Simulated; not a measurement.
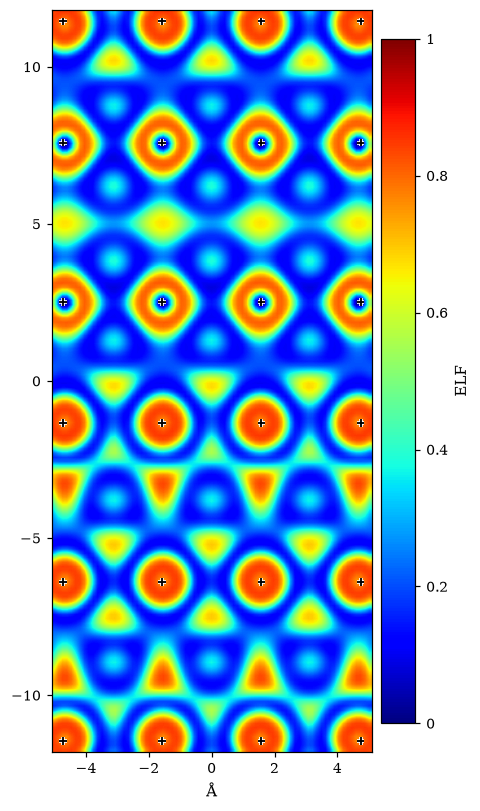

The ELF on a plane through atoms (crosses mark nuclei in the plane).

These are results of an electronic-structure code, DFT PBEsol, scalar-relativistic, plane waves, PAW, not measurements.

Candidates:
A. Hf$_{3}$N$_{2}$, a = 3.16 Å, b = 3.16 Å, c = 22.90 Å, α = 90.00°, β = 90.00°, γ = 120.00°. Space group R-3m; a structure from a database of computed crystals, not necessarily the ambient phase; changed on purpose from its base cell (volume × 0.97, shape and atoms relaxed); computed pressure about 7 GPa in this cell.
B. AlNi$_{3}$, a = 3.52 Å, b = 3.52 Å, c = 3.52 Å, α = 90.00°, β = 90.00°, γ = 90.00°. Space group Pm-3m; a cell that goes back to a database of computed crystals (as listed there, or changed since), not necessarily the ambient phase; spin-polarised.

Which system is this?

Answer. Candidate A: Hf$_{3}$N$_{2}$ on the (100) plane of the conventional cell, which holds Hf and N. Hf–Hf (3.16 Å): the ELF is about 0.20 at the midpoint; no shared electron pair shows on this line.

Timing: of two timed runs behind this (inputs of 4 to 5 atoms), the shorter took 49 s of wall time and the longer 2.1 min, on one thread of AMD EPYC 7R43 (Zen 3) or Intel Xeon Platinum 8581C (Emerald Rapids). Of these: PBEsol fixed-volume relaxation, 2.1 min. The hosts were shared, and the program was a development build.
